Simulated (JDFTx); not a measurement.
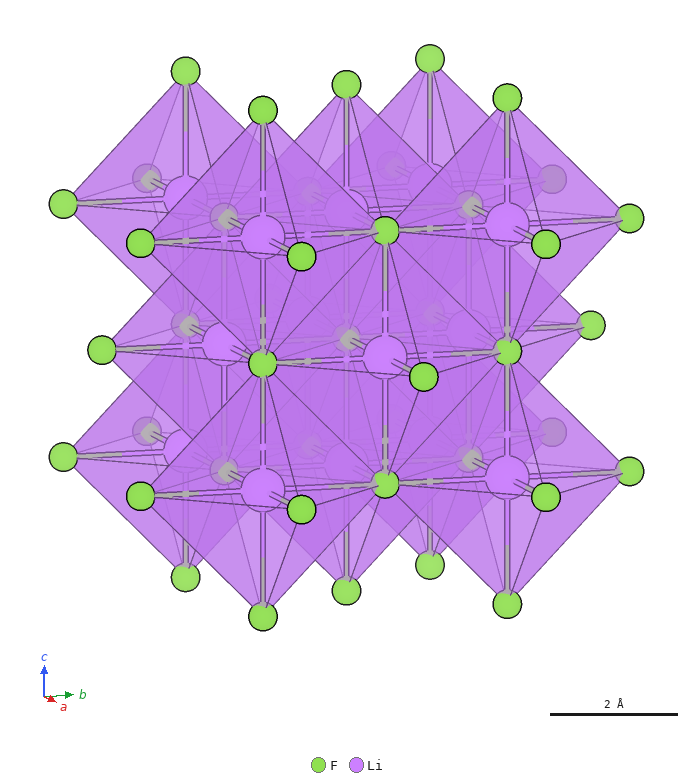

Fig. 1: The structure (polyhedral view of the cell 4 times as large as that of the calculation, set on its symmetry axes, seen slightly off an axis; polyhedra are completed across the faces of the cell).

Single-point calculation at one volume of an equation of state of LiF

System: LiF (Fm-3m, 2 atoms in the cell).
Method: Kohn-Sham DFT of a periodic cell, PBEsol, PseudoDojo-SR-PBEsol-0.4.1-standard, no spin polarisation (JDFTx 1.7.0 (patched build)).

The structure derives from an entry of the Crystallography Open Database. It belongs to a series of runs on one base structure; here: volume scaled by 1.02.

What the program printed:
```
*************** JDFTx 1.7.0 (patched build) ***************

Input parsed successfully to the following command list (including defaults):
[... the input with its defaults ...]

---------- Setting up symmetries ----------

Found 48 point-group symmetries of the bravais lattice
Found 48 space-group symmetries with basis
Applied RMS atom displacement 0 bohrs to make symmetries exact.

---------- Initializing the Grid ----------
R =
[            0      3.83111      3.83111  ]
[      3.83111            0      3.83111  ]
[      3.83111      3.83111            0  ]
unit cell volume = 112.462
G =
[  -0.820021   0.820021   0.820021  ]
[   0.820021  -0.820021   0.820021  ]
[   0.820021   0.820021  -0.820021  ]
Minimum fftbox size, Smin = [  48  48  48  ]
Chosen fftbox size, S = [  48  48  48  ]

---------- Initializing tighter grid for wavefunction operations ----------
R =
[            0      3.83111      3.83111  ]
[      3.83111            0      3.83111  ]
[      3.83111      3.83111            0  ]
unit cell volume = 112.462
G =
[  -0.820021   0.820021   0.820021  ]
[   0.820021  -0.820021   0.820021  ]
[   0.820021   0.820021  -0.820021  ]
Minimum fftbox size, Smin = [  32  32  32  ]
Chosen fftbox size, S = [  32  32  32  ]

---------- Exchange Correlation functional ----------
Initalized PBEsol GGA exchange.
Initalized PBEsol GGA correlation.

---------- Setting up pseudopotentials ----------
Width of ionic core gaussian charges (only for fluid interactions / plotting) set to 0

Reading pseudopotential file 'pseudo/F.upf':
  'F' pseudopotential, 'PBESOL' functional
  Generated using ONCVPSP code by D. R. Hamann
  7 valence electrons, 2 orbitals, 5 projectors, 832 radial grid points, with lMax = 2
    2S    l: 0   occupation:  2.0   eigenvalue: -1.092210
    2P    l: 1   occupation:  5.0   eigenvalue: -0.406148
  Core radius for overlap checks: 1.56 bohrs.

Reading pseudopotential file 'pseudo/Li.upf':
  'Li' pseudopotential, 'PBESOL' functional
  Generated using ONCVPSP code by D. R. Hamann
  3 valence electrons, 2 orbitals, 4 projectors, 1001 radial grid points, with lMax = 1
    1S    l: 0   occupation:  2.0   eigenvalue: -1.887917
    2S    l: 0   occupation:  1.0   eigenvalue: -0.103704
  Core radius for overlap checks: 1.34 bohrs.

Initialized 2 species with 2 total atoms.

Folded 1 k-points by 11x11x11 to 1331 k-points.

---------- Setting up k-points, bands, fillings ----------
Reduced to 56 k-points under symmetry.
Computing the number of bands and number of electrons
Calculating initial fillings.
nElectrons:  10.000000   nBands: 10   nStates: 56

----- Setting up reduced wavefunction bases (one per k-point) -----
average nbasis = 1461.676 , ideal nbasis = 1462.087

---------- Setting up ewald sum ----------
Optimum gaussian width for ewald sums = 1.740026 bohr.
Real space sum over 1331 unit cells with max indices [  5  5  5  ]
Reciprocal space sum over 2197 terms with max indices [  6  6  6  ]

---------- Allocating electronic variables ----------
Initializing wave functions:  linear combination of atomic orbitals
Note: number of bands (10) exceeds available atomic orbitals (6)
F pseudo-atom occupations:   s ( 2 )  p ( 5 )
Li pseudo-atom occupations:   s ( 2 1 )
	FillingsUpdate:  mu: +0.204030051  nElectrons: 10.000000
LCAOMinimize: Iter:   0  F: -31.2199168676614178  |grad|_K:  4.449e-03  alpha:  1.000e+00
	FillingsUpdate:  mu: +0.100000000  nElectrons: 10.000000
LCAOMinimize: Iter:   1  F: -31.2476160380552201  |grad|_K:  4.948e-04  alpha:  4.225e-01  linmin: -3.855e-01  cgtest:  9.149e-01
LCAOMinimize: Encountered beta<0, resetting CG.
[... 7 lines of inner loops ...]
	FillingsUpdate:  mu: +0.100000000  nElectrons: 10.000000
LCAOMinimize: Iter:   5  F: -31.2479324897851427  |grad|_K:  6.969e-09  alpha:  9.879e-01  linmin: -6.568e-03  cgtest:  3.045e-02
LCAOMinimize: Encountered beta<0, resetting CG.
LCAOMinimize: Converged (|Delta F|<1.000000e-06 for 2 iters).

-------- Electronic minimization -----------
Will mix electronic density at each iteration.
	FillingsUpdate:  mu: +0.100000000  nElectrons: 10.000000
	FillingsUpdate:  mu: +0.099970606  nElectrons: 10.000000
SCF: Cycle:  0   F: -31.262817615771539   dF: -1.489e-02   |Residual|: 7.076e-02   |deigs|: 5.082e-01
	FillingsUpdate:  mu: +0.077281030  nElectrons: 10.000000
SCF: Cycle:  1   F: -31.266187833273367   dF: -3.370e-03   |Residual|: 7.282e-03   |deigs|: 1.491e-02
	FillingsUpdate:  mu: +0.078799438  nElectrons: 10.000000
SCF: Cycle:  2   F: -31.266202051305310   dF: -1.422e-05   |Residual|: 3.867e-03   |deigs|: 1.201e-03
	FillingsUpdate:  mu: +0.079595012  nElectrons: 10.000000
SCF: Cycle:  3   F: -31.266204141441637   dF: -2.090e-06   |Residual|: 8.168e-04   |deigs|: 1.089e-03
	FillingsUpdate:  mu: +0.079329677  nElectrons: 10.000000
SCF: Cycle:  4   F: -31.266204539362185   dF: -3.979e-07   |Residual|: 2.140e-04   |deigs|: 1.911e-04
	FillingsUpdate:  mu: +0.079396625  nElectrons: 10.000000
SCF: Cycle:  5   F: -31.266204562651044   dF: -2.329e-08   |Residual|: 2.002e-05   |deigs|: 8.992e-05
	FillingsUpdate:  mu: +0.079395640  nElectrons: 10.000000
SCF: Cycle:  6   F: -31.266204563469625   dF: -8.186e-10   |Residual|: 1.083e-05   |deigs|: 5.942e-05
	FillingsUpdate:  mu: +0.079394374  nElectrons: 10.000000
SCF: Cycle:  7   F: -31.266204563608856   dF: -1.392e-10   |Residual|: 3.096e-06   |deigs|: 4.377e-05
SCF: Converged (|Delta E|<1.000000e-09 for 2 iters).

Setting wave functions to eigenvectors of Hamiltonian

# Stress tensor in Cartesian coordinates [Eh/a0^3]:
[  9.08693e-05            0            0  ]
[            0  9.08693e-05            0  ]
[            0            0  9.08693e-05  ]

# Ionic positions in lattice coordinates:
ion F   0.500000000000000   0.500000000000000   0.500000000000000 1
ion Li   0.000000000000000   0.000000000000000   0.000000000000000 1

# Forces in Cartesian coordinates:
force F   0.000000000000000  -0.000000000000000   0.000000000000000 1
force Li   0.000000000000000   0.000000000000000   0.000000000000000 1

# Energy components:
   Eewald =      -20.3394361529010830
       EH =        8.3547647812825119
     Eloc =      -26.9963505695189880
      Enl =       -7.1529981329379719
      Exc =       -7.1233070123293754
 Exc_core =        0.5792032300872795
       KE =       21.4119192927087703
-------------------------------------
     Etot =      -31.2662045636088557
       TS =        0.0000000000000005
-------------------------------------
        F =      -31.2662045636088557

IonicMinimize: Iter:   0  F: -31.266204563608856  |grad|_K:  1.391e-42
IonicMinimize: Converged (|grad|_K<1.000000e-04).

#--- Lowdin population analysis ---
# oxidation-state F -0.717
# oxidation-state Li +0.776

Dumping 'run.eigStats' ...
	eMin: -1.454146 at state 0 ( [ +0.000000 +0.000000 +0.000000 ] spin 0 )
	HOMO: +0.024350 at state 0 ( [ +0.000000 +0.000000 +0.000000 ] spin 0 )
	mu  : +0.079394
	LUMO: +0.346652 at state 0 ( [ +0.000000 +0.000000 +0.000000 ] spin 0 )
	eMax: +1.119817 at state 5 ( [ +0.000000 +0.000000 +0.454545 ] spin 0 )
	HOMO-LUMO gap: +0.322302
	Optical gap  : +0.322302 at state 0 ( [ +0.000000 +0.000000 +0.000000 ] spin 0 )
Done!
```

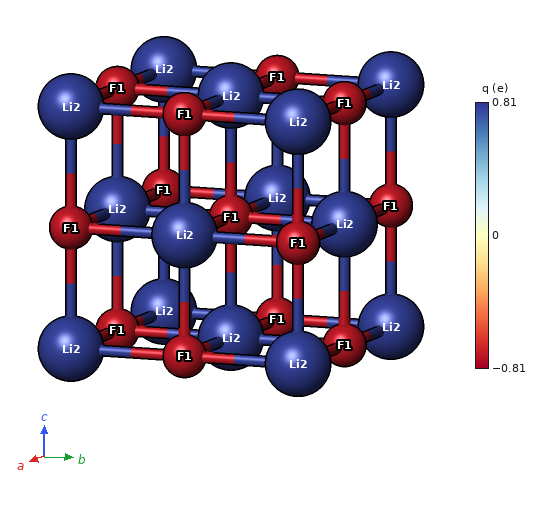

Fig. 2: Löwdin charges, as the colour of each atom (ball-and-stick view of the cell 4 times as large as that of the calculation, set on its symmetry axes, seen slightly off an axis; atoms are numbered from 1 in the order of the input). By element: F −0.72 and Li +0.78 e.

The run was set up as follows.

The input:
```
lattice \
    0.0000000000     3.8311138411     3.8311138411 \
    3.8311138411     0.0000000000     3.8311138411 \
    3.8311138411     3.8311138411     0.0000000000
coords-type Lattice
ion F      0.5000000000     0.5000000000     0.5000000000 1
ion Li     0.0000000000     0.0000000000     0.0000000000 1

ion-species pseudo/F.upf
ion-species pseudo/Li.upf
elec-cutoff 42 336
elec-ex-corr gga-PBEsol
kpoint-folding 11 11 11
elec-smearing Fermi 0.0018374661
elec-n-bands 10
electronic-SCF nIterations 100 energyDiffThreshold 1e-09
electronic-minimize nIterations 30 energyDiffThreshold 1e-7
forces-output-coords Cartesian

dump-name run.$VAR
dump End Ecomponents EigStats BandEigs Kpoints Forces Stress
```

Command:
```bash
jdftx -c 1 -i LiF.in -o LiF.out
```

Results in brief:

- outcome: converged
- space group (tolerance 0.01 Å): Fm-3m (225)
- electrons treated: 10
- free energy: −850.7968 eV
- gap on the k-point mesh: 8.77 eV
- pressure: −2.67 GPa
- largest force (length of the vector): under 0.001 eV/Å
- hardware: 1 thread of Arm Neoverse V2, 24 GiB of memory available, shared host
- wall time: 18 s
- peak memory: 0.07 GiB
